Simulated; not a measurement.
# Single-point calculation of HgO

System: HgO (6 atoms in the cell).
Method: DFT PBE, scalar-relativistic, plane waves, PAW, no spin polarisation.

The structure was made by swapping elements on the sites of another compound; it need not be a known phase. It belongs to a series of runs on one base structure; here: S -> O on all its sites. Figures and captions count atoms from 1; the log counts them from 0 in places.

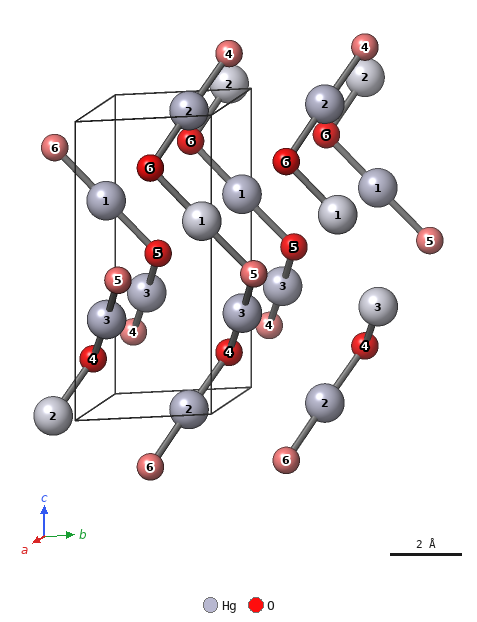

**Figure 1.** The structure as given in the input (ball-and-stick view of the cell of the calculation, repeated 1 × 2 × 1, seen slightly off an axis; neighbours outside the cell are drawn fainter; atoms are numbered from 1 in the order of the input).

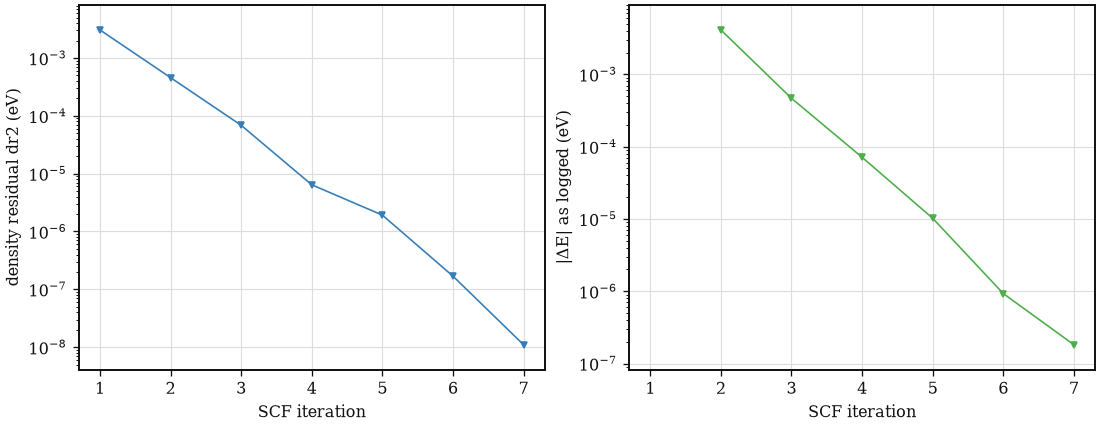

**Figure 2.** Convergence of the self-consistent field: density residual dr2 and size of the energy change against the SCF iteration. The residual falls at every step.

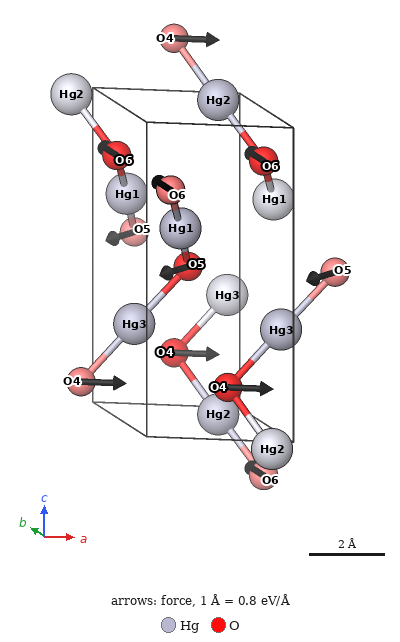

**Figure 3.** Forces on the atoms as black arrows (ball-and-stick view of the cell of the calculation, seen slightly off an axis; neighbours outside the cell are drawn fainter; atoms are numbered from 1 in the order of the input); the smallest are left out. The largest act on all 3 O atoms (1.00 eV/Å). The geometry is not a stationary point of this energy.

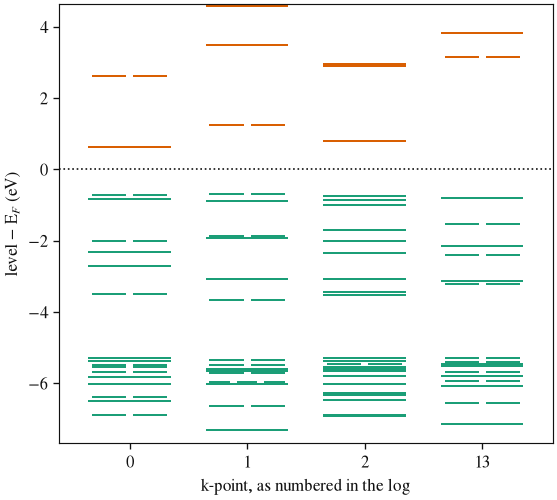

**Figure 4.** Kohn–Sham levels near the Fermi level (dotted) at the few k-points that the log prints; levels within 0.02 eV of each other stand side by side. Among these points the highest filled and lowest empty levels are 1.32 eV apart; the gap on the full mesh, 1.28 eV, has an edge at a point that isn't printed.

The input that produced these results follows, with the program's output.

Input file:
```yaml
crystal:
  lattice:
    - [3.973625247, 0.0, 0.0]
    - [-1.9868126235, 3.441260409, 0.0]
    - [0.0, 0.0, 8.6841526733]
  atoms:
    - { symbol: Hg, position: [0.2305166801, 0.0, 0.6666666667] }
    - { symbol: Hg, position: [0.7694833199, 0.7694833199, 0.0] }
    - { symbol: Hg, position: [0.0, 0.2305166801, 0.3333333333] }
    - { symbol: O, position: [0.5533652496, 0.0, 0.1666666667] }
    - { symbol: O, position: [0.4466347504, 0.4466347504, 0.5] }
    - { symbol: O, position: [0.0, 0.5533652496, 0.8333333333] }
basis:
  ecutwfc: 420
kpoints:
  mp_grid: { grid: [6, 6, 2] }
hamiltonian:
  xc: pbe
scf:
  occupations: { method: gaussian, width: 0.1 }
output:
  forces: true
  stress: true
  eigenvalues: true
```

Run as:
```bash
dft run input.yaml --threads 1 --pin off --max-ram 2560MiB --backend cpu --events-out ev --progress --plain --runs-dir out
```

Output:
```
Engine: dft, x86_64-unknown-linux-gnu
Pseudopotentials: kind: paw
Pseudopotential: Hg, paw, valence charge 20, recommended cutoff 420 eV (normal), Hg.paw
Pseudopotential: O, paw, valence charge 6, recommended cutoff 420 eV (normal), O.paw
Functional definition: PBE
  parameter kappa = 0.804
  parameter beta = 0.06672455060314922
  exchange = pbe_x(kappa = kappa, mu = beta*pi^2/3)
  correlation = pbe_c(beta = beta)
Crystal: 6 atoms, lattice volume = 118.750 Å³
Basis set: ecut = 420 eV, 2333 PW (Γ), exchange–correlation on 54×54×120 points (8 copies of the dense FFT grid, shifted against one another)
Bands: 47, of which v1, the nominal top of the filled ones, is band 39 counted from 1 (38 counted from 0)
Symmetry: 6 space group operations
Space group: P3221 (ITA 154), of the structure as read, at distance tolerance 4.9e-5 Å
k-points: 14 of 72 (time reversal used)
Non-local potential: Hg, projectors of the file, l = 0: 3, l = 1: 2, l = 2: 2, l = 3: 1
Non-local potential: O, projectors of the file, l = 0: 2, l = 1: 2, l = 2: 1
PAW form: soft (Blöchl's): semilocal exchange-correlation on the pseudo side does not see the compensation charge
PAW one-centre angular grid: Hg, 590 points (default); XC on 64 Gauss nodes
PAW one-centre angular grid: O, 110 points (default); XC on 64 Gauss nodes
Initial density: superposition of atomic densities (neutral atoms: chi_scale 0, normalization atom), corrected by the library's trained network
Initial wavefunctions: pseudopotential atomic-orbital guess
Functional: x = pbe(κ = 0.804, μ = 0.2195149727645171), c = pbe(β = 0.06672455060314922)
SCF iter   1: F=—  HF=-43136.861948 eV  |F-HF|=—  |Δ(HF+E_count)|=         —  Δρ=2.61e-3  dr2=3.06e-3  ethr=1.77e-3  ⟨swp⟩=6.1  Hψ=2365  notcnv=0  defer=4
preconditioner: auto → Resta (q_TF=auto, 2.544 Å⁻¹)  ε∞=6.2  [insulator: Δε(μ)=1.266 eV  Ē_g=10.960 eV  σ=0.100 eV  W_gap=1.00  n_scr=36 (ndim 8)  ℏωp=25.0 eV  f_vac=0.094  D(μ)=0.00/eV (n_scr^D=0)  ε∞_Penn≈6.2]
SCF iter   2: F=—  HF=-43136.866054 eV  |F-HF|=—  |Δ(HF+E_count)|=   4.11e-3  Δρ=1.21e-3  dr2=4.58e-4  ethr=3.93e-6  ⟨swp⟩=2.0  Hψ=1148  notcnv=0  defer=4
SCF iter   3: F=—  HF=-43136.866520 eV  |F-HF|=—  |Δ(HF+E_count)|=   4.66e-4  Δρ=3.68e-4  dr2=6.87e-5  ethr=5.88e-7  ⟨swp⟩=2.0  Hψ=999  notcnv=0
automatic band count: iteration 3 solves 46 bands in place of 47: the levels show a gap, and the empty bands left out lie too high to hold charge; the band table lists the bands solved (type scf.n_extra_bands for more)
SCF iter   4: F=—  HF=-43136.866591 eV  |F-HF|=—  |Δ(HF+E_count)|=   7.12e-5  Δρ=8.65e-5  dr2=6.42e-6  ethr=8.80e-8  ⟨swp⟩=2.0  Hψ=999  notcnv=0
SCF iter   5: F=—  HF=-43136.866601 eV  |F-HF|=—  |Δ(HF+E_count)|=   1.02e-5  Δρ=4.14e-5  dr2=1.92e-6  ethr=8.23e-9  ⟨swp⟩=2.0  Hψ=999  notcnv=0
SCF iter   6: F=—  HF=-43136.866602 eV  |F-HF|=—  |Δ(HF+E_count)|=   9.28e-7  Δρ=1.12e-5  dr2=1.69e-7  ethr=2.46e-9  ⟨swp⟩=2.0  Hψ=856  notcnv=0
SCF iter   7: F=-43136.866602 eV  HF=-43136.866602 eV  |F-HF|=2.74e-9  |Δ(HF+E_count)|=   1.82e-7  Δρ=3.17e-6  dr2=1.10e-8  ethr=1.28e-10  ⟨swp⟩=7.4  Hψ=2300  notcnv=0
SCF 1 converged in 7 iterations: F = -43136.866602 eV  dr2 = 1.10e-8
  greatest PAW one-centre occupation: 1.000 electrons in one spin orbital (limit 2), on the Hg atom at site 2 (counted from 0), in its partial waves of l = 0
SCF converged after 7 iterations
Free energy (F): -43136.866602 eV
Harris-Foulkes:  -43136.866602 eV  (|F-HF|=2.74e-9)
Internal energy: -43136.866602 eV  (E = F + TS)
E sigma→0 (E₀):  -43136.866602 eV
Fermi energy:    8.031746 eV
--- Per-component energies (eV) ---
  E_band       = -1494.803434
  E_kinetic    = 2317.911513
  E_local      = -10099.100058  (includes V_loc(G=0)·N_el)
  E_nonlocal   = 364.582875
  E_hartree    = 4203.743398
  E_xc         = -875.793313
  E_vxc        = -1059.863088  (∫ρ·V_xc dr)
  E_paw        = -30303.942382  (= ΣΔE_a)
  E_vpaw       = -1425.828316  (= ΣTr[D̂ρ^β])
  E_aug_tail   = 0.009618  (compensation charges beyond the density's cutoff)
  E_ewald      = -8744.278252
  E_smearing   = -0.000000  (= −TS)
  E_closure    = -0.000000  (closes the sum)
  Σ components = -43136.866602   (vs F -43136.866602, Δ=0.00e0)
--- Forces (eV/Å), atoms counted from 1 ---
  atom   1  Hg     0.03370324     0.00000000     0.00000000
  atom   2  Hg    -0.01685162    -0.02918786     0.00000000
  atom   3  Hg    -0.01685162     0.02918786    -0.00000000
  atom   4  O      0.99636461     0.00000000     0.00000000
  atom   5  O     -0.49818230    -0.86287706     0.00000000
  atom   6  O     -0.49818230     0.86287706     0.00000000
  max |Σ_I F_I| component: 1.11e-16 eV/Å
--- Stress (GPa, compression-positive) ---
       -5.441176       0.000000       0.000000
        0.000000      -5.441176       0.000000
        0.000000       0.000000      -6.159984
  P = ⅓ Tr σ = -5.6808 GPa (-56.808 kbar)
--- Band table (eV; the first three rows and the last of 14) ---
  k-point 0: bands = ["-105.7596", "-105.7594", "-105.7594", "-54.3342", "-54.3342", "-54.3257", "-54.1764", "-54.1749", "-54.1749", "-54.1516", "-54.1516", "-54.1498", "-9.4527", "-8.9367", "-8.9367", "1.1333", "1.1333", "1.5307", "1.6554", "1.6554", "1.9991", "2.2027", "2.3606", "2.3606", "2.4768", "2.4768", "2.5556", "2.5556", "2.6421", "2.7384", "4.5259", "4.5259", "5.3309", "5.7193", "6.0339", "6.0339", "7.1877", "7.3248", "7.3248", "8.6639", "10.6496", "10.6496", "14.2750", "14.2750", "16.2318", "17.4533"]
  k-point 1: bands = ["-105.7595", "-105.7595", "-105.7593", "-54.3370", "-54.3286", "-54.3286", "-54.1759", "-54.1759", "-54.1743", "-54.1523", "-54.1504", "-54.1504", "-9.2893", "-9.2893", "-8.7446", "0.7240", "1.3822", "1.3822", "2.0010", "2.0625", "2.0625", "2.0763", "2.3072", "2.3072", "2.3837", "2.4371", "2.5526", "2.5526", "2.6929", "2.6929", "4.3682", "4.3682", "4.9512", "6.1153", "6.1718", "6.1718", "7.1307", "7.3458", "7.3458", "9.2884", "9.2884", "11.5284", "12.6056", "16.5004", "16.5004", "17.2401"]
  k-point 2: bands = ["-105.7596", "-105.7594", "-105.7594", "-54.3343", "-54.3342", "-54.3258", "-54.1765", "-54.1751", "-54.1750", "-54.1517", "-54.1516", "-54.1499", "-9.4102", "-8.9390", "-8.9267", "1.1187", "1.1403", "1.5748", "1.6945", "1.7469", "2.0143", "2.2398", "2.3749", "2.4121", "2.4493", "2.4969", "2.5572", "2.5751", "2.6484", "2.7339", "4.4941", "4.5911", "4.9633", "5.6901", "6.0234", "6.3208", "7.0276", "7.1694", "7.2874", "8.8319", "10.9255", "10.9974", "14.0081", "14.1423", "15.4699", "16.4138"]
  k-point 13: bands = ["-105.7595", "-105.7595", "-105.7593", "-54.3372", "-54.3289", "-54.3289", "-54.1766", "-54.1766", "-54.1751", "-54.1523", "-54.1509", "-54.1509", "-9.1456", "-9.1456", "-8.8065", "0.8996", "1.4704", "1.4704", "1.9499", "2.1015", "2.1015", "2.2418", "2.3470", "2.3470", "2.5269", "2.5762", "2.6378", "2.6378", "2.7395", "2.7395", "4.8068", "4.8068", "4.8982", "5.6329", "5.6329", "5.8733", "6.4915", "6.4915", "7.2145", "11.1872", "11.1872", "11.8572", "12.8045", "12.8045", "13.8781", "13.9542"]
```

Results in brief:

| quantity | value |
| --- | --- |
| outcome | converged |
| space group (tolerance 0.01 Å) | P3₂21 (154) |
| electrons treated | 78 |
| free energy | −43136.8666 eV |
| Fermi energy | 8.032 eV |
| gap on the k-point mesh | 1.28 eV |
| pressure | −5.68 GPa |
| largest force (length of the vector) | 0.996 eV/Å |
| hardware | 1 thread of Intel Xeon @ 2.50GHz (Skylake/Cascade Lake), 64 GiB of memory available, shared host |
| wall time | 4.6 s |
| peak memory | 0.4 GiB |

Spin–orbit coupling is left out, which matters for Hg. The cell is under a tension of 5.7 GPa at this level, so it is not at its volume of zero pressure.
